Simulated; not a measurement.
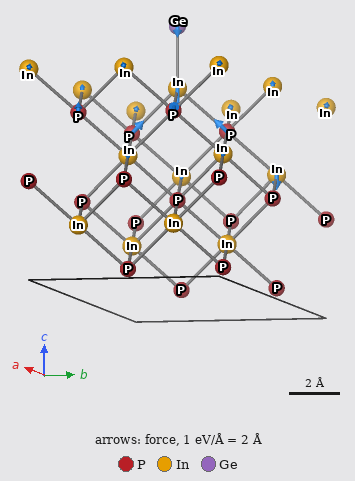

Starting geometry of a slab of composition In12GeP12 (cut from the Fm-3m phase) with the computed forces as blue arrows. A ball-and-stick model of the cell of the calculation, outlined in the plane, without the vacuum (origin shifted), seen from a free direction.

Case: Ge put at a top In site. The slab is the (1 1 1) face of InP with Ge on it. 12 atoms are held fixed.

All numbers below come from DFT PBE+D3(BJ), scalar-relativistic, plane waves, PAW. (plane-wave cutoff 420 eV; k-point mesh 6 × 6 × 1; occupations gaussian; smearing width 0.1 eV; no spin polarisation; dipole correction; atoms relaxed in a fixed cell; force threshold 0.03 eV/Å; at most 70 steps)

Q: What follows when this structure is relaxed?

A: It isn't relaxed: the largest force vector, on an In atom, is 0.49 eV/Å. The final displacements follow the starting forces only in part (cosine between the two patterns 0.56). The largest move is that of the Ge atom, 0.32 Å along the normal (−c). Largest moves by element: Ge 0.32 Å, In 0.29 Å, P 0.12 Å. The lattice vectors keep their values. Near-neighbour distances that change, for instance: In–P 2.719 → 2.602 Å, In–P 2.751 → 2.699 Å, In–P 2.751 → 2.789 Å, In–P 2.721 → 2.754 Å. Bond angles that change, for instance: In–P–In 179.9° → 171.2°, P–In–P 90.7° → 99.0°, P–In–Ge 124.8° → 118.6°. The energy falls by 0.139 eV per cell of the calculation in 4 geometry steps. Largest force component left free by the constraints: 0.49 eV/Å at the start, 0.016 eV/Å at the end.

Limits of the set-up: the periodic images lie only 7.7 Å apart, so the values are limited by the cell's size.

The PBE+D3(BJ) relaxation behind this (25 atoms in its input) needed 3.3 min (wall time) on 4 threads of Intel Xeon Platinum 8259CL (Skylake/Cascade Lake), with a peak memory of 4.1 GiB. Launch command: `dft run input.yaml --threads 4 --pin off --max-ram 10240MiB --backend cpu --events-out ev --progress --plain --runs-dir out`. The host was shared, so the time is rough. The program was a development build.
